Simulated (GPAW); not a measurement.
# AlNi (Cmmm) in GPAW: settings compared, part 2 of 2

GPAW 26.7.0. Earlier steps stand in the parts before.

## 5. Band structure, PBEsol+U, collinear spin, ferromagnetic start

The input, run.py:

```python
from ase import Atoms
from ase.dft.bandgap import bandgap
from ase.io import write
from ase.units import GPa
from gpaw import GPAW, PW, setup_paths

setup_paths.insert(0, '.')

atoms = Atoms(['Ni', 'Al'],
              cell=[[1.938694, -1.95319015, 0.0],
                    [1.938694, 1.95319015, 0.0],
                    [0.0, 0.0, 3.0994300413]],
              scaled_positions=[[0.5, 0.5, 0.5],
                                [0.0, 0.0, 0.0]],
              pbc=True)
atoms.set_initial_magnetic_moments([1.0, 0.0])

calc = GPAW(mode=PW(600),
            xc='PBEsol',
            kpts={'size': (7, 7, 6), 'gamma': True},
            occupations={'name': 'fermi-dirac', 'width': 0.05},
            setups={'Ni': ':d,3.0'},
            nbands=20,
            convergence={'density': 1e-05, 'energy': 1e-05},
            maxiter=150,
            txt='gpaw.txt')
atoms.calc = calc
energy = atoms.get_potential_energy()
forces = atoms.get_forces()
stress = atoms.get_stress()
calc.write('gs.gpw')
write('result.traj', atoms)
print(f'Energy: {energy:.6f} eV')
print('Forces (eV/A):')
print(forces.round(4))
print('Stress (GPa):', (stress / GPa).round(3))
print('Moments:', calc.get_magnetic_moments().round(3))
print('Fermi level:', round(calc.get_fermi_level(), 4), 'eV')
print(f'Gap: {bandgap(calc)[0]:.4f} eV, direct: {bandgap(calc, direct=True)[0]:.4f} eV')

path = atoms.cell.bandpath('GXSRAZGYX1A1TY,ZT', npoints=100, eps=1e-4)
bs_calc = calc.fixed_density(kpts=path, symmetry='off', nbands=30,
                             convergence={'bands': 'CBM+6.0', 'eigenstates': 1e-6}, txt='bands.txt')
bs = bs_calc.band_structure()
bs.write('bs.json')
print(f'Gap on the path: {bandgap(bs_calc)[0]:.4f} eV')
```

Command:

```console
$ gpaw-setup -f PBEsol Al Ni
$ OMP_NUM_THREADS=1 python run.py
```

Wall time 56 s (1 thread of Arm Neoverse V2, shared host); peak memory 0.29 GiB.

Results (log left out):

```yaml
Free_energy: -11.5964 eV
Pressure: -0.6 GPa
Band_gap_along_the_path: none (metal or under the smearing width)
Net_moment: 0.20 μB per cell
Site_moments: Ni +0.20; Al +0.00 μB
```

Stress tensor (GPa, compression positive):
```
 1.81  0.00  0.00
 0.00  0.11  0.00
 0.00  0.00 -3.76
```

Levels at the corners of the path, in eV from the Fermi level:
Spin up:
| point | band 7 | band 8 | band 9 | band 10 | band 11 | band 12 | band 13 | band 14 |
| --- | --- | --- | --- | --- | --- | --- | --- | --- |
| Γ | -1.93 | -1.91 | -1.74 | 3.15 | 7.24 | 7.29 | 7.31 | 8.79 |
| X | -2.72 | -2.25 | -2.13 | -1.30 | 2.32 | 3.33 | 10.93 | 13.77 |
| S | -3.02 | -2.46 | -1.80 | -0.68 | 8.03 | 8.10 | 9.54 | 11.85 |
| R | -2.67 | -2.39 | -2.18 | -1.63 | 1.36 | 2.23 | 13.75 | 15.70 |
| A | -1.60 | -1.29 | 2.07 | 2.32 | 2.43 | 4.07 | 4.19 | 4.31 |
| Z | -2.36 | -2.34 | -1.70 | -1.59 | 8.57 | 11.42 | 11.46 | 11.65 |
| Γ | -1.93 | -1.91 | -1.74 | 3.15 | 7.24 | 7.29 | 7.31 | 8.79 |
| Y | -2.72 | -2.25 | -2.13 | -1.30 | 2.32 | 3.33 | 10.93 | 13.77 |
| X1 | -2.72 | -2.25 | -2.13 | -1.30 | 2.32 | 3.33 | 10.93 | 13.77 |
| A1 | -1.60 | -1.29 | 2.07 | 2.32 | 2.43 | 4.07 | 4.19 | 4.31 |
| T | -1.60 | -1.29 | 2.07 | 2.32 | 2.44 | 4.09 | 4.19 | 4.28 |
| Y | -2.72 | -2.25 | -2.13 | -1.30 | 2.32 | 3.33 | 10.93 | 13.77 |
| Z | -2.36 | -2.34 | -1.70 | -1.59 | 8.57 | 11.42 | 11.46 | 11.65 |
| T | -1.60 | -1.29 | 2.07 | 2.32 | 2.44 | 4.09 | 4.19 | 4.28 |
Spin down:
```csv
point,band 7,band 8,band 9,band 10,band 11,band 12,band 13,band 14
Γ,-1.75,-1.73,-1.59,3.15,7.26,7.30,7.44,8.95
X,-2.56,-2.24,-2.12,-0.51,2.49,3.41,10.93,13.78
S,-2.78,-2.32,-1.61,-0.08,8.04,8.10,9.58,11.87
R,-2.67,-2.25,-2.00,-1.19,1.68,2.36,13.77,15.75
A,-1.19,-0.50,2.08,2.32,2.43,4.08,4.29,4.40
Z,-2.19,-2.17,-1.54,-1.23,8.59,11.44,11.47,11.70
Γ,-1.75,-1.73,-1.59,3.15,7.26,7.30,7.44,8.95
Y,-2.56,-2.24,-2.12,-0.51,2.49,3.41,10.93,13.78
X1,-2.56,-2.24,-2.12,-0.51,2.49,3.41,10.93,13.78
A1,-1.19,-0.50,2.08,2.32,2.43,4.08,4.29,4.40
T,-1.19,-0.50,2.08,2.32,2.44,4.09,4.29,4.38
Y,-2.56,-2.24,-2.12,-0.51,2.49,3.41,10.93,13.78
Z,-2.19,-2.17,-1.54,-1.23,8.59,11.44,11.47,11.70
T,-1.19,-0.50,2.08,2.32,2.44,4.09,4.29,4.38
```

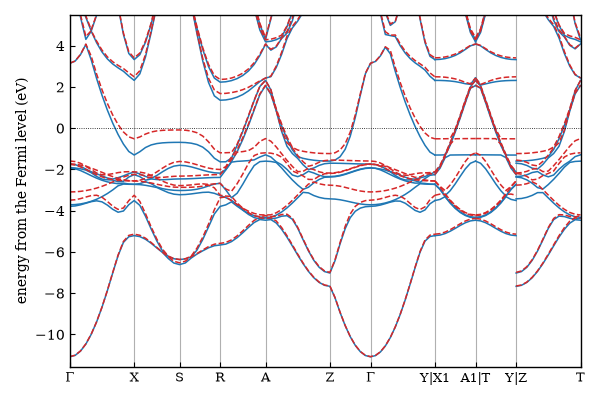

Bands along the path; spin up solid blue, spin down dashed red. Deeper bands lie below the picture.

Caveat: the stock nickel data set gives pressures a few GPa off other programs; the U is typed as a test and isn't derived for this compound.

## 6. Band structure, PBEsol+U, collinear spin, ferromagnetic start

run.py: that of step 5 with these lines changed.

```diff
@@ -21,3 +21,3 @@
             occupations={'name': 'fermi-dirac', 'width': 0.05},
-            setups={'Ni': ':d,3.0'},
+            setups={'Ni': ':d,4.0'},
             nbands=20,
```

Potentials or basis: PAW data sets generated in the run's folder for this functional, pw.

Command:

```console
$ gpaw-setup -f PBEsol Al Ni
$ OMP_NUM_THREADS=1 python run.py
```

Wall time 57 s (1 thread of Arm Neoverse V2, shared host); peak memory 0.29 GiB.

The run converged. Its results:

```yaml
Free_energy: -11.0409 eV
Pressure: -1.2 GPa
Band_gap_along_the_path: none (metal or under the smearing width)
Net_moment: 0.21 μB per cell
Site_moments: Ni +0.23; Al +0.00 μB
```

Stress tensor (GPa, compression positive):
```
 0.76  0.00  0.00
 0.00 -0.95  0.00
 0.00  0.00 -3.51
```

Levels at the corners of the path, in eV from the Fermi level:
Spin up:
```tsv
point	band 8	band 9	band 10	band 11	band 12	band 13
Γ	-2.09	-1.97	3.16	7.25	7.26	7.29
X	-2.24	-2.12	-1.57	2.28	3.22	10.92
S	-2.68	-1.97	-0.89	8.06	8.09	9.50
R	-2.61	-2.35	-1.84	1.30	2.14	13.73
A	-1.56	2.09	2.35	2.46	4.04	4.12
Z	-2.51	-1.93	-1.78	8.56	11.45	11.49
Γ	-2.09	-1.97	3.16	7.25	7.26	7.29
Y	-2.24	-2.12	-1.57	2.28	3.22	10.92
X1	-2.24	-2.12	-1.57	2.28	3.22	10.92
A1	-1.56	2.09	2.35	2.46	4.04	4.12
T	-1.56	2.10	2.35	2.47	4.06	4.12
Y	-2.24	-2.12	-1.57	2.28	3.22	10.92
Z	-2.51	-1.93	-1.78	8.56	11.45	11.49
T	-1.56	2.10	2.35	2.47	4.06	4.12
```
Spin down:
| point | band 8 | band 9 | band 10 | band 11 | band 12 | band 13 |
| --- | --- | --- | --- | --- | --- | --- |
| Γ | -1.88 | -1.80 | 3.15 | 7.26 | 7.30 | 7.40 |
| X | -2.24 | -2.12 | -0.43 | 2.48 | 3.31 | 10.91 |
| S | -2.53 | -1.76 | -0.06 | 8.05 | 8.08 | 9.54 |
| R | -2.45 | -2.15 | -1.30 | 1.74 | 2.28 | 13.74 |
| A | -0.42 | 2.10 | 2.33 | 2.45 | 4.05 | 4.23 |
| Z | -2.31 | -1.76 | -1.35 | 8.56 | 11.45 | 11.49 |
| Γ | -1.88 | -1.80 | 3.15 | 7.26 | 7.30 | 7.40 |
| Y | -2.24 | -2.12 | -0.43 | 2.47 | 3.31 | 10.91 |
| X1 | -2.24 | -2.12 | -0.43 | 2.48 | 3.31 | 10.91 |
| A1 | -0.42 | 2.10 | 2.33 | 2.45 | 4.05 | 4.23 |
| T | -0.42 | 2.10 | 2.33 | 2.45 | 4.06 | 4.23 |
| Y | -2.24 | -2.12 | -0.43 | 2.47 | 3.31 | 10.91 |
| Z | -2.31 | -1.76 | -1.35 | 8.56 | 11.45 | 11.49 |
| T | -0.42 | 2.10 | 2.33 | 2.45 | 4.06 | 4.23 |

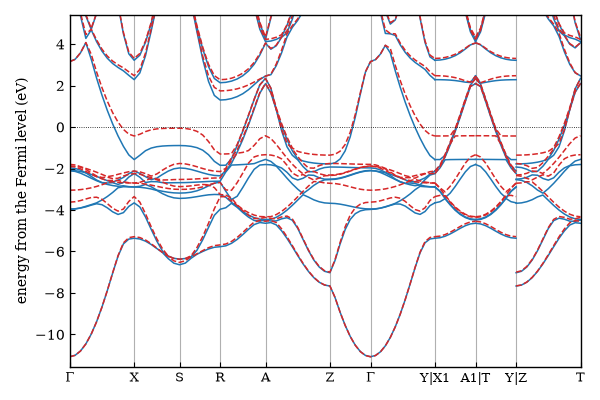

Bands along the path; spin up solid blue, spin down dashed red. Deeper bands lie below the picture.

Caveat: the stock nickel data set gives pressures a few GPa off other programs; the U is typed as a test and isn't derived for this compound. The state reached can hang on the start; a lower one may exist.

## 7. Summary

| level | U | pressure (GPa) | moment (μB) |
| --- | --- | --- | --- |
| PBEsol | - | 1.5 | 0.00 |
| PBEsol+U | Ni d U = 1 eV | 0.7 | 0.00 |
| PBEsol+U | Ni d U = 2 eV | 0.0 | 0.12 |
| PBEsol+U | Ni d U = 3 eV | -0.6 | 0.20 |
| PBEsol+U | Ni d U = 4 eV | -1.2 | 0.21 |

Alike in all rows: task band structure; potentials or basis PAW data sets generated in the run's folder for this functional, pw; spin collinear, ferromagnetic start; cell as given; k mesh 7 × 7 × 6; cutoff (eV) 600; smearing fermi-dirac 0.05 eV.

The pressure there spans -1.2 GPa (PBEsol+U) to 1.5 GPa (PBEsol); a positive pressure means that this level wants a larger cell, a negative one a smaller.

Caveats: the stock nickel data set gives pressures a few GPa off other programs; the U is typed as a test and isn't derived for this compound (some runs).

Absolute energies hang on the potentials; compare differences alone.
